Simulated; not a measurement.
# Calculations on Li11O12

## 1. Relaxation

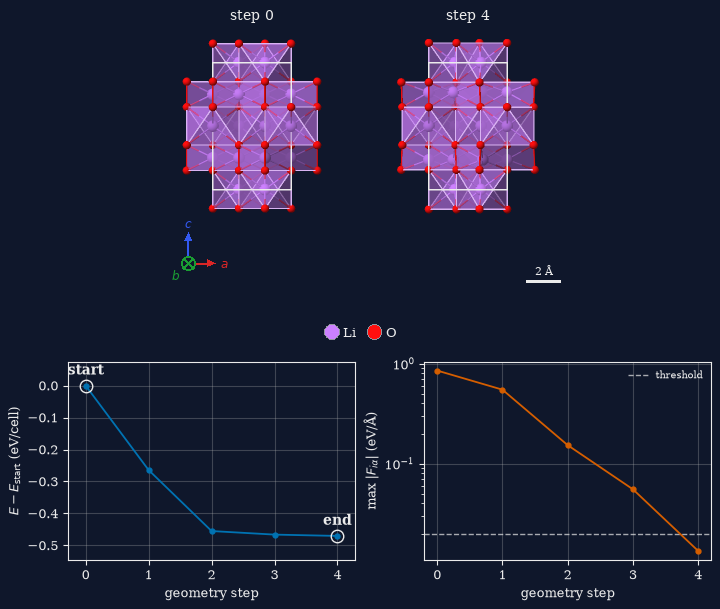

First and last geometry of a relaxation of a defect cell of composition Li$_{11}$O$_{12}$, with the history of the run. The picture is a polyhedral view of the cell of the calculation, reduced to other axes, seen along the b axis. Lengths and directions refer to the drawn axes.

Case: Li vacancy after atom 8 has jumped, atoms relaxed.

Level of theory: DFT PBE, scalar-relativistic, plane waves, PAW.

Input file:
```yaml
crystal:
  lattice:
    - [-4.7402817411, -2.7368029392, 0.0]
    - [4.7402817411, -2.7368029393, 0.0]
    - [0.0, 0.0, 7.6899139703]
  atoms:
    - { symbol: Li, position: [1.0, 0.3333333333, 0.75] }
    - { symbol: Li, position: [0.6666666667, 0.6666666667, 0.75] }
    - { symbol: Li, position: [0.3333333333, 0.3333333333, 0.25] }
    - { symbol: Li, position: [1.0, 0.6666666667, 0.25] }
    - { symbol: Li, position: [0.6666666667, 1.0, 0.25] }
    - { symbol: Li, position: [0.6666666667, 0.3333333333, 0.0] }
    - { symbol: Li, position: [0.3333333333, 0.6666666667, 0.0] }
    - { symbol: Li, position: [1.3333333333, 1.0, -0.25] }
    - { symbol: Li, position: [0.6666666667, 0.3333333333, 0.5] }
    - { symbol: Li, position: [0.3333333333, 0.6666666667, 0.5] }
    - { symbol: Li, position: [1.0, 1.0, 0.5] }
    - { symbol: O, position: [0.3333333333, 0.0, 0.1496846471] }
    - { symbol: O, position: [1.0, 0.3333333333, 0.1496846471] }
    - { symbol: O, position: [0.6666666667, 0.6666666667, 0.1496846471] }
    - { symbol: O, position: [0.3333333333, 0.0, 0.3503153529] }
    - { symbol: O, position: [1.0, 0.3333333333, 0.3503153529] }
    - { symbol: O, position: [0.6666666667, 0.6666666667, 0.3503153529] }
    - { symbol: O, position: [0.3333333333, 0.3333333333, 0.8503153529] }
    - { symbol: O, position: [1.0, 0.6666666667, 0.8503153529] }
    - { symbol: O, position: [0.6666666667, 1.0, 0.8503153529] }
    - { symbol: O, position: [0.3333333333, 0.3333333333, 0.6496846471] }
    - { symbol: O, position: [1.0, 0.6666666667, 0.6496846471] }
    - { symbol: O, position: [0.6666666667, 1.0, 0.6496846471] }
basis:
  ecutwfc: 420
kpoints:
  mp_grid: { grid: [6, 6, 4] }
hamiltonian:
  xc: pbe
scf:
  occupations: { method: gaussian, width: 0.05 }
output:
  forces: true
  stress: true
  eigenvalues: true
  write_density: true
  write_potential: true
  elf: true
  volumetric_format: npy
relax:
  adjacent_minimum: "off"
  f_tol: 0.02
  max_steps: 50
```

Launched with:
```bash
dft run input.yaml --threads 4 --pin off --max-ram 9216MiB --backend cpu --events-out ev --progress --plain --runs-dir out
```

Question: Did the run converge, and what did it change?

Answer: It converged. After 4 geometry steps the energy has fallen by 0.470 eV per cell of the calculation. The largest force component goes from 0.85 to 0.013 eV/Å. The largest moves, 0.17 Å, are those of Li1, Li2, Li3, Li4, Li5 and Li8. Li1 goes along [−3 0 2]. Largest moves by element: Li 0.17 Å, O 0.11 Å. The cell doesn't change. Some distances before and after: Li1–O22 1.981 → 2.103 Å, Li1–O18 1.981 → 1.928 Å, O12–O15 1.543 → 1.506 Å, Li11–O15 2.157 → 2.185 Å. Among the angles between lasting bonds that change: O18–Li8–O19 105.8° → 120.1°, Li1–O19–Li2 105.8° → 115.4°, O18–Li8–O22 125.2° → 133.5°.

Limits of the set-up: the cell has an odd number of electrons but was run without spin polarisation; the periodic images lie only 5.5 Å apart, so the values are limited by the cell's size.

## 2. Relaxation

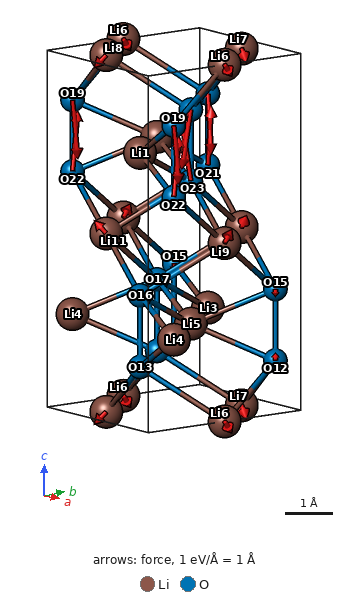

Starting geometry of a defect cell of composition Li11O12 with the computed forces as red arrows. The picture is a ball-and-stick view of the cell of the calculation, reduced to other axes (origin shifted), seen slightly off an axis. Lengths and directions refer to the drawn axes.

Case: Li vacancy, atoms relaxed.

The calculation used DFT PBE, scalar-relativistic, plane waves, PAW.

Input
```yaml
crystal:
  lattice:
    - [-4.7402817411, -2.7368029392, 0.0]
    - [4.7402817411, -2.7368029393, 0.0]
    - [0.0, 0.0, 7.6899139703]
  atoms:
    - { symbol: Li, position: [1.0, 0.3333333333, 0.75] }
    - { symbol: Li, position: [0.6666666667, 0.6666666667, 0.75] }
    - { symbol: Li, position: [0.3333333333, 0.3333333333, 0.25] }
    - { symbol: Li, position: [1.0, 0.6666666667, 0.25] }
    - { symbol: Li, position: [0.6666666667, 1.0, 0.25] }
    - { symbol: Li, position: [0.6666666667, 0.3333333333, 0.0] }
    - { symbol: Li, position: [0.3333333333, 0.6666666667, 0.0] }
    - { symbol: Li, position: [1.0, 1.0, 0.0] }
    - { symbol: Li, position: [0.6666666667, 0.3333333333, 0.5] }
    - { symbol: Li, position: [0.3333333333, 0.6666666667, 0.5] }
    - { symbol: Li, position: [1.0, 1.0, 0.5] }
    - { symbol: O, position: [0.3333333333, 0.0, 0.1496846471] }
    - { symbol: O, position: [1.0, 0.3333333333, 0.1496846471] }
    - { symbol: O, position: [0.6666666667, 0.6666666667, 0.1496846471] }
    - { symbol: O, position: [0.3333333333, 0.0, 0.3503153529] }
    - { symbol: O, position: [1.0, 0.3333333333, 0.3503153529] }
    - { symbol: O, position: [0.6666666667, 0.6666666667, 0.3503153529] }
    - { symbol: O, position: [0.3333333333, 0.3333333333, 0.8503153529] }
    - { symbol: O, position: [1.0, 0.6666666667, 0.8503153529] }
    - { symbol: O, position: [0.6666666667, 1.0, 0.8503153529] }
    - { symbol: O, position: [0.3333333333, 0.3333333333, 0.6496846471] }
    - { symbol: O, position: [1.0, 0.6666666667, 0.6496846471] }
    - { symbol: O, position: [0.6666666667, 1.0, 0.6496846471] }
basis:
  ecutwfc: 420
kpoints:
  mp_grid: { grid: [6, 6, 4] }
hamiltonian:
  xc: pbe
scf:
  occupations: { method: gaussian, width: 0.05 }
output:
  forces: true
  stress: true
  eigenvalues: true
relax:
  adjacent_minimum: "off"
  f_tol: 0.02
  max_steps: 50
```

Launched with:
```bash
dft run input.yaml --threads 4 --pin off --max-ram 9216MiB --backend cpu --events-out ev --progress --plain --runs-dir out
```

Question: What follows when this structure is relaxed?

Answer: It isn't relaxed: the largest force vector, on O atoms, is 1.33 eV/Å. The final displacements follow the starting forces only in part (cosine between the two patterns 0.47). The largest moves, 0.16 Å, are those of Li6, Li7, Li8, Li9, Li10 and Li11. Li9 goes along [0 3 2]. By element the largest moves are Li 0.16 Å, O 0.06 Å. The cell doesn't change. Near-neighbour distances that change, for instance: Li10–O16 2.157 → 2.275 Å, Li10–O22 2.157 → 2.091 Å, O18–O21 1.543 → 1.487 Å, Li1–O18 1.981 → 1.946 Å. Bond angles that change, for instance: O18–Li6–O20 94.2° → 102.2°, O12–Li6–O19 180.0° → 172.7°, O13–Li6–O14 94.2° → 88.0°. The energy falls by 0.343 eV per cell of the calculation in 5 geometry steps. The largest force component goes from 1.3 to 0.0045 eV/Å. The run took 41 s on 4 threads of Arm Neoverse V2, on a shared host, peak memory 0.73 GiB.

Limits of the set-up: the cell has an odd number of electrons but was run without spin polarisation; the periodic images lie only 5.5 Å apart, so the values are limited by the cell's size.

## 3. Path

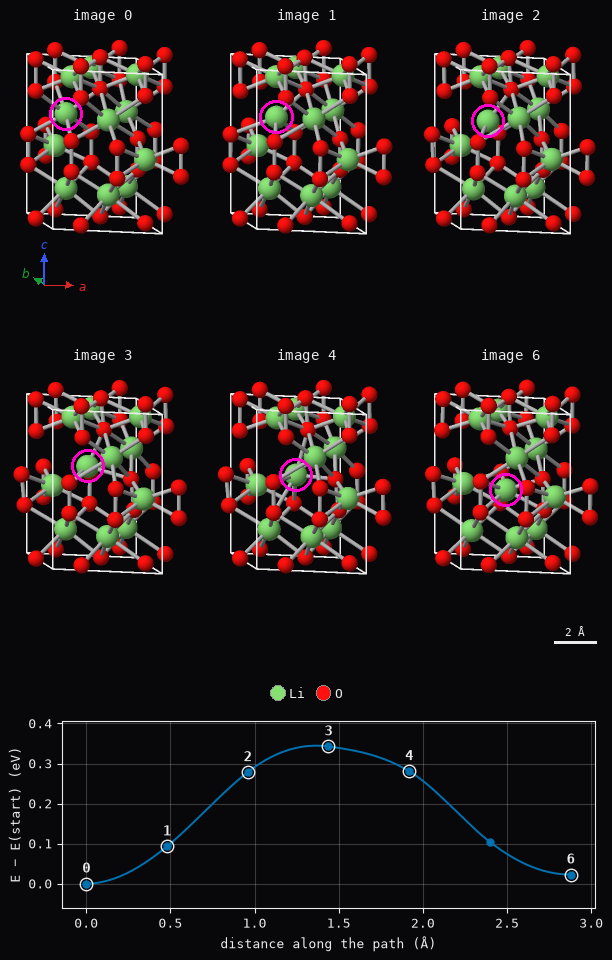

A nudged-elastic-band calculation for a defect cell of composition Li$_{11}$O$_{12}$ with a Li vacancy (23 atoms in the cell). Images are numbered from 0 (start) to 6 (end). The picture is a ball-and-stick view of the simulation cell (origin moved), seen slightly off an axis. The moving atom is ringed, with any periodic copies. Bonds to atoms that aren't drawn are left out.

All numbers below come from an electronic-structure code, DFT PBE, scalar-relativistic, plane waves, PAW. Set-up: plane-wave cutoff 420 eV; k-point mesh 6 × 6 × 4; Gaussian smearing 0.05 eV; 5 movable images; no climbing image; force threshold 0.05 eV/Å; iteration limit 60.

**Describe the mechanism and the energy profile.**

The energy climbs by 0.34 eV to image 3 and then falls by 0.32 eV, so the end point sits at +0.02 eV. It is a vacancy jump: a nearby atom moves into the empty site and leaves its own site empty. A Li atom travels furthest, 2.32 Å from end to end, along [3 0 −2], on a path that bends up to 0.40 Å away from the straight line. At the highest image its nearest neighbour (O) is 1.83 Å away, against 2.09 Å at the start, and the surrounding atoms stand up to 0.26 Å off the mean of their end positions. The band converged in 8 iterations. The largest component of the band force went from 1.5 to 0.046 eV/Å. No image climbed, so unless symmetry puts the highest image on the saddle point, the true maximum along this path can be higher.

Limits of the set-up: the cell has an odd number of electrons but was run without spin polarisation; the periodic images lie only 5.5 Å apart, so the values are limited by the cell's size.

Cost: 29 min on 4 threads of Arm Neoverse V2, with other jobs on the host, peak memory 4.3 GiB.
